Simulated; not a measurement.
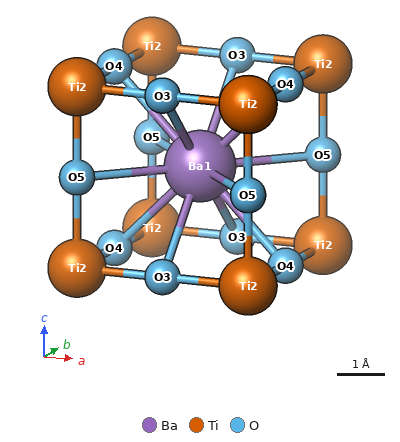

Fig. 1: The structure as given in the input (ball-and-stick view of the cell of the calculation, seen slightly off an axis; atoms are numbered from 1 in the order of the input).

# BaTiO$_{3}$: band-structure calculation

System: BaTiO$_{3}$ (Pm-3m, 5 atoms in the cell).
Method: DFT, PBE with spin-orbit coupling, plane waves, PAW.

The structure derives from a Materials Project entry. The geometry comes from this level: r2SCAN. Figures and captions count atoms from 1; the log counts them from 0 in places.

What the program printed:
```
scf.n_extra_bands = 10 over 40 filled bands (N_el = 40.0): the run solves 50 bands
Engine: dft, aarch64-unknown-linux-gnu
Pseudopotentials: kind: paw_fr
Pseudopotential: Ba, paw_fr, valence charge 10, recommended cutoff 420 eV (normal), Ba.paw#standard-fr
Pseudopotential: Ti, paw_fr, valence charge 12, recommended cutoff 420 eV (normal), Ti.paw#standard-fr
Pseudopotential: O, paw_fr, valence charge 6, recommended cutoff 420 eV (normal), O.paw#standard-fr
Functional definition: PBE
  parameter kappa = 0.804
  parameter beta = 0.06672455060314922
  exchange = pbe_x(kappa = kappa, mu = beta*pi^2/3)
  correlation = pbe_c(beta = beta)
non-collinear run that drives no moment, with spin-orbit: no starting moment large enough to seed its density (crystal.atoms[].spin), no starting occupations that ask for one, no magnetisation constraint and no magnetic field, so the semilocal B_xc is pinned to zero
Crystal: 5 atoms, lattice volume = 63.717 Å³
Basis set: ecut = 420 eV, 1237 PW (Γ), exchange–correlation on 54×54×54 points (8 copies of the dense FFT grid, shifted against one another)
Bands: 50, of which v1, the nominal top of the filled ones, is band 40 counted from 1 (39 counted from 0)
Symmetry: 48 space group operations + 48 with time reversal
Magnetic group: BNS 221.93 (UNI 1595), of the structure as read, at distance tolerance 4.0e-5 Å
k-points: 20 of 216
Projection manifold: j_resolved (fully-relativistic pseudo-atomic orbitals)
Non-local potential: Ba, projectors of the file, l = 0: 3, l = 1: 4, l = 2: 4, l = 3: 4
Non-local potential: Ti, projectors of the file, l = 0: 3, l = 1: 4, l = 2: 6, l = 3: 2
Non-local potential: O, projectors of the file, l = 0: 2, l = 1: 4, l = 2: 2
PAW form: soft (Blöchl's): semilocal exchange-correlation on the pseudo side does not see the compensation charge
PAW one-centre angular grid: Ba, 194 points (default); XC on 64 Gauss nodes
PAW one-centre angular grid: Ti, 590 points (default); XC on 96 Gauss nodes
PAW one-centre angular grid: O, 110 points (default); XC on 64 Gauss nodes
Initial density: superposition of atomic densities (chi_scale 0.1, normalization cell, long waves kept (reshape's long-wave potential 0.00 eV rms))
Initial wavefunctions: pseudopotential atomic-orbital guess
Functional: x = pbe(κ = 0.804, μ = 0.2195149727645171), c = pbe(β = 0.06672455060314922)
SCF iter   1: F=—  HF=-10164.747282 eV  |F-HF|=—  |Δ(HF+E_count)|=         —  Δρ=5.06e-2  dr2=1.96e0  dr2_m=0.00e0 (ungated)  ethr=3.10e-3  |M|=0.00e0 ∫|m|=0.00e0 μB  |m|>n=0.0e0 m-floor=0.0e0 τ_xc=0.0e0  β_m=0.30  ⟨swp⟩=4.5  Hψ=2137  notcnv=0  defer=88
preconditioner: auto → Resta (q_TF=auto, 2.525 Å⁻¹)  ε∞=5.8  [insulator: Δε(μ)=2.365 eV  Ē_g=11.670 eV  n_scr=18 (ndim 8)  ℏωp=25.5 eV  f_vac=0.000  ε∞_Penn≈5.8]
spin=Noncollinear: Resta preconditioning applied to the charge; magnetization (m_x, m_y, m_z) channels mix plain (no charge-response kernel on spin).
SCF iter   2: F=—  HF=-10164.512838 eV  |F-HF|=—  |Δ(HF+E_count)|=   2.34e-1  Δρ=3.44e-2  dr2=8.64e-1  dr2_m=0.00e0 (ungated)  ethr=3.10e-3  |M|=0.00e0 ∫|m|=0.00e0 μB  |m|>n=0.0e0 m-floor=0.0e0 τ_xc=0.0e0  β_m=0.55  ⟨swp⟩=2.8  Hψ=675  notcnv=0  defer=70
SCF iter   3: F=—  HF=-10164.390735 eV  |F-HF|=—  |Δ(HF+E_count)|=   1.22e-1  Δρ=1.11e-2  dr2=9.36e-2  dr2_m=0.00e0 (ungated)  ethr=2.16e-3  |M|=0.00e0 ∫|m|=0.00e0 μB  |m|>n=0.0e0 m-floor=0.0e0 τ_xc=0.0e0  β_m=0.60  ⟨swp⟩=2.9  Hψ=857  notcnv=0  defer=90
SCF iter   4: F=—  HF=-10164.388214 eV  |F-HF|=—  |Δ(HF+E_count)|=   2.52e-3  Δρ=6.26e-3  dr2=2.42e-2  dr2_m=0.00e0 (ungated)  ethr=2.34e-4  |M|=0.00e0 ∫|m|=0.00e0 μB  |m|>n=0.0e0 m-floor=0.0e0 τ_xc=0.0e0  β_m=0.61  ⟨swp⟩=2.5  Hψ=892  notcnv=0  defer=104
SCF iter   5: F=—  HF=-10164.387819 eV  |F-HF|=—  |Δ(HF+E_count)|=   3.96e-4  Δρ=1.58e-3  dr2=1.23e-3  dr2_m=0.00e0 (ungated)  ethr=6.05e-5  |M|=0.00e0 ∫|m|=0.00e0 μB  |m|>n=0.0e0 m-floor=0.0e0 τ_xc=0.0e0  β_m=0.79  ⟨swp⟩=3.2  Hψ=885  notcnv=0  defer=112
SCF iter   6: F=—  HF=-10164.388543 eV  |F-HF|=—  |Δ(HF+E_count)|=   7.24e-4  Δρ=6.28e-4  dr2=3.20e-4  dr2_m=0.00e0 (ungated)  ethr=3.08e-6  |M|=0.00e0 ∫|m|=0.00e0 μB  |m|>n=0.0e0 m-floor=0.0e0 τ_xc=0.0e0  β_m=0.83  ⟨swp⟩=2.8  Hψ=905  notcnv=0  defer=118
SCF iter   7: F=—  HF=-10164.388548 eV  |F-HF|=—  |Δ(HF+E_count)|=   5.26e-6  Δρ=1.40e-4  dr2=1.54e-5  dr2_m=0.00e0 (ungated)  ethr=8.01e-7  |M|=0.00e0 ∫|m|=0.00e0 μB  |m|>n=0.0e0 m-floor=0.0e0 τ_xc=0.0e0  β_m=0.92  ⟨swp⟩=2.0  Hψ=683  notcnv=0  defer=120
SCF iter   8: F=—  HF=-10164.388556 eV  |F-HF|=—  |Δ(HF+E_count)|=   8.35e-6  Δρ=1.90e-5  dr2=3.15e-7  dr2_m=0.00e0 (ungated)  ethr=3.84e-8  |M|=0.00e0 ∫|m|=0.00e0 μB  |m|>n=0.0e0 m-floor=0.0e0 τ_xc=0.0e0  β_m=0.96  ⟨swp⟩=2.4  Hψ=843  notcnv=0  defer=64
SCF iter   9: F=-10164.388556 eV  HF=-10164.388556 eV  |F-HF|=3.72e-8  |Δ(HF+E_count)|=   2.89e-7  Δρ=7.85e-6  dr2=4.55e-8  dr2_m=0.00e0 (ungated)  ethr=2.50e-10  |M|=0.00e0 ∫|m|=0.00e0 μB  |m|>n=0.0e0 m-floor=0.0e0 τ_xc=0.0e0  ⟨swp⟩=13.2  Hψ=2758  notcnv=0
SCF 1 converged in 9 iterations: F = -10164.388556 eV  dr2 = 4.55e-8
  greatest PAW one-centre occupation: 0.999 electrons in one spin orbital (limit 2), on the Ti atom at site 1 (counted from 0), in its partial waves of l = 0
```

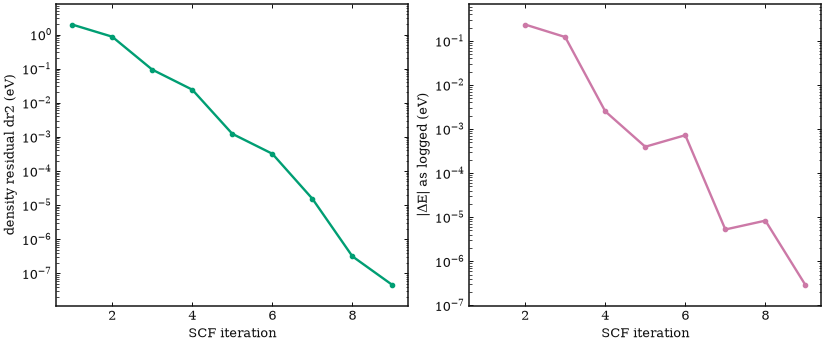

Fig. 2: Convergence of the self-consistent field: density residual dr2 and size of the energy change against the SCF iteration. The residual falls at every step.

```
NSCF: frozen V_eff on 4 k-points
SCF converged after 9 iterations
Magnetization: |M| = 0.0000 μB,  M = (+0.0000, +0.0000, +0.0000) μB
Absolute magnetization: 0.0000 μB (∫|m|)
  site 0: m = (+0.0000, +0.0000, +0.0000) μB, |m| = 0.0000 μB  (R = 1.17 Å)
  site 1: m = (+0.0000, +0.0000, +0.0000) μB, |m| = 0.0000 μB  (R = 0.82 Å)
  site 2: m = (+0.0000, +0.0000, +0.0000) μB, |m| = 0.0000 μB  (R = 0.82 Å)
  site 3: m = (+0.0000, +0.0000, +0.0000) μB, |m| = 0.0000 μB  (R = 0.82 Å)
  site 4: m = (+0.0000, +0.0000, +0.0000) μB, |m| = 0.0000 μB  (R = 0.82 Å)
Free energy (F): -10164.388556 eV
Harris-Foulkes:  -10164.388556 eV  (|F-HF|=3.72e-8)
Internal energy: -10164.388556 eV  (E = F + TS)
E sigma→0 (E₀):  -10164.388556 eV
Fermi energy:    10.398108 eV
--- Per-component energies (eV) ---
  E_band       = -136.797614
  E_kinetic    = 970.734123
  E_local      = -2086.349542  (includes V_loc(G=0)·N_el)
  E_nonlocal   = 203.421192
  E_hartree    = 815.475710
  E_xc         = -491.709300
  E_vxc        = -546.427635  (∫ρ·V_xc dr)
  E_paw        = -6749.161400  (= ΣΔE_a)
  E_vpaw       = -309.128299  (= ΣTr[D̂ρ^β])
  E_aug_tail   = 0.007515  (compensation charges beyond the density's cutoff)
  E_ewald      = -2826.806853
  E_smearing   = -0.000000  (= −TS)
  E_closure    = 0.000000  (closes the sum)
  Σ components = -10164.388556   (vs F -10164.388556, Δ=0.00e0)
--- Forces (eV/Å), atoms counted from 1 ---
  atom   1  Ba    -0.00000000    -0.00000000     0.00000000
  atom   2  Ti     0.00000000     0.00000000     0.00000000
  atom   3  O      0.00000000     0.00000000     0.00000000
  atom   4  O     -0.00000000    -0.00000000     0.00000000
  atom   5  O     -0.00000000    -0.00000000     0.00000000
  max |Σ_I F_I| component: 1.08e-28 eV/Å
--- Stress (GPa, compression-positive) ---
        3.205716      -0.000000       0.000000
       -0.000000       3.205716       0.000000
        0.000000       0.000000       3.205716
  P = ⅓ Tr σ = 3.2057 GPa (32.057 kbar)
--- Band table (eV; the first three rows and the last of 20) ---
  k-point 0: bands = ["-46.1254", "-46.1254", "-22.7936", "-22.7936", "-22.1349", "-22.1349", "-22.1349", "-22.1349", "-14.1901", "-14.1901", "-6.4619", "-6.4619", "-5.7969", "-5.7969", "-5.7969", "-5.7969", "-0.7454", "-0.7454", "1.1559", "1.1559", "1.1559", "1.1559", "7.9833", "7.9833", "8.2149", "8.2149", "8.2149", "8.2149", "9.2666", "9.2666", "9.2666", "9.2666", "9.2820", "9.2820", "10.2013", "10.2013", "10.3409", "10.3409", "10.3409", "10.3409", "12.2047", "12.2047", "12.2047", "12.2047", "12.2358", "12.2358", "14.4054", "14.4054", "14.4054", "14.4054"]
  k-point 1: bands = ["-46.1252", "-46.1252", "-22.7975", "-22.7975", "-22.1440", "-22.1440", "-22.1343", "-22.1343", "-14.1589", "-14.1589", "-6.4864", "-6.4864", "-5.7887", "-5.7887", "-5.7663", "-5.7663", "-0.6873", "-0.6873", "1.2047", "1.2047", "1.2457", "1.2457", "7.6717", "7.6717", "8.0135", "8.0135", "8.1227", "8.1227", "8.9865", "8.9865", "9.0117", "9.0117", "9.0565", "9.0565", "9.6613", "9.6613", "10.0750", "10.0750", "10.1498", "10.1498", "12.2462", "12.2462", "12.7214", "12.7214", "12.7434", "12.7434", "14.4070", "14.4070", "15.0975", "15.0975"]
  k-point 2: bands = ["-46.1248", "-46.1248", "-22.8054", "-22.8054", "-22.1616", "-22.1616", "-22.1332", "-22.1332", "-14.0952", "-14.0952", "-6.6217", "-6.6217", "-5.7720", "-5.7720", "-5.5975", "-5.5975", "-0.5767", "-0.5767", "1.3070", "1.3070", "1.4296", "1.4296", "6.8303", "6.8303", "7.7876", "7.7876", "7.8378", "7.8378", "8.6210", "8.6210", "8.6814", "8.6814", "8.7196", "8.7196", "8.8239", "8.8239", "9.8100", "9.8100", "9.8609", "9.8609", "12.3112", "12.3112", "13.5622", "13.5622", "13.5862", "13.5862", "14.4096", "14.4096", "16.0595", "16.0595"]
  k-point 19: bands = ["-46.1228", "-46.1228", "-22.8367", "-22.8367", "-22.1839", "-22.1839", "-22.1839", "-22.1839", "-13.9124", "-13.9124", "-5.5665", "-5.5665", "-5.5397", "-5.5397", "-5.5397", "-5.5397", "-1.3244", "-1.3244", "0.3393", "0.3393", "0.3393", "0.3393", "5.9359", "5.9359", "6.5692", "6.5692", "6.5692", "6.5692", "7.7468", "7.7468", "8.2244", "8.2244", "8.2244", "8.2244", "10.3798", "10.3798", "10.3981", "10.3981", "10.3981", "10.3981", "14.6369", "14.6369", "14.6369", "14.6369", "14.6485", "14.6485", "17.2396", "17.2396", "17.2396", "17.2396"]
```

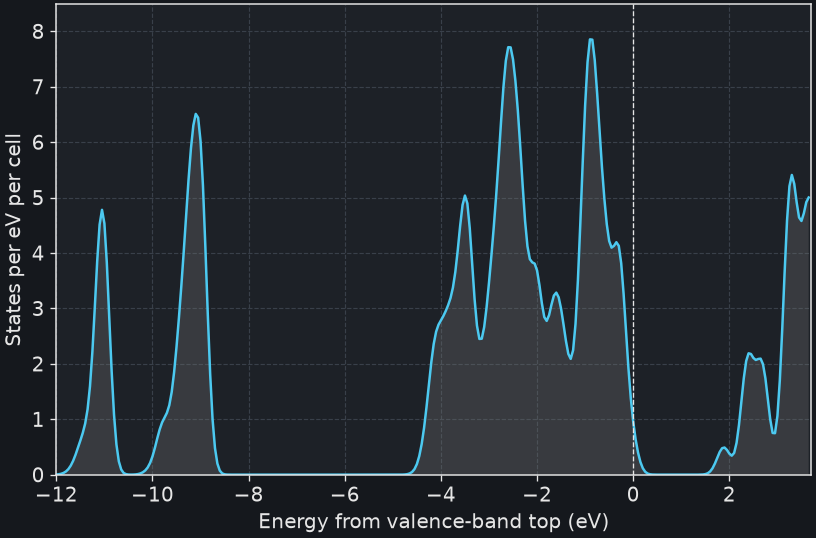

Fig. 3: Density of states (the curve is built from the levels of the k mesh with Gaussians 0.3 eV wide, which also blur the band edges), with energies from the valence-band top. There is a gap of 1.81 eV on the k-point mesh. Small ripples come from the finite k-point mesh.

This output came from the following input.

The input:
```yaml
crystal:
  lattice:
    - [3.9940950465, 0.0, 0.0]
    - [0.0, 3.9940950465, 0.0]
    - [0.0, 0.0, 3.9940950465]
  atoms:
    - { symbol: Ba, position: [0.5, 0.5, 0.5] }
    - { symbol: Ti, position: [0.0, 0.0, 0.0] }
    - { symbol: O, position: [0.5, 0.0, 0.0] }
    - { symbol: O, position: [0.0, 0.5, 0.0] }
    - { symbol: O, position: [0.0, 0.0, 0.5] }
kpoints:
  mp_grid: { grid: [6, 6, 6] }
  band_path:
    path: [[0.0, 0.0, 0.0], [0.0, 0.5, 0.0], [0.5, 0.5, 0.0], [0.5, 0.5, 0.5]]
    npoints: 1
hamiltonian:
  xc: pbe
scf:
  occupations: { method: fixed }
  n_extra_bands: 10
magnetization:
  noncollinear: true
  spin_orbit: true
output:
  forces: true
  stress: true
  eigenvalues: true
```

Launch command:
```bash
dft run input.yaml --threads 4 --pin off --max-ram 6451MiB --backend cpu --events-out ev --progress --plain --runs-dir out
```

Results in brief:

| quantity | value |
| --- | --- |
| outcome | converged |
| space group (tolerance 0.01 Å) | Pm-3m (221) |
| electrons treated | 40 |
| free energy | −10164.3886 eV |
| Fermi energy | 10.398 eV |
| gap on the k-point mesh | 1.81 eV |
| net moment of the cell | 0.00 μB |
| integrated absolute moment | 0.00 μB |
| pressure | 3.21 GPa |
| largest force (length of the vector) | under 0.001 eV/Å |
| hardware | 4 threads of Arm Neoverse V1, 24 GiB of memory available, shared host |
| wall time | 6.2 s (CPU time 21 s) |
| peak memory | 0.67 GiB |
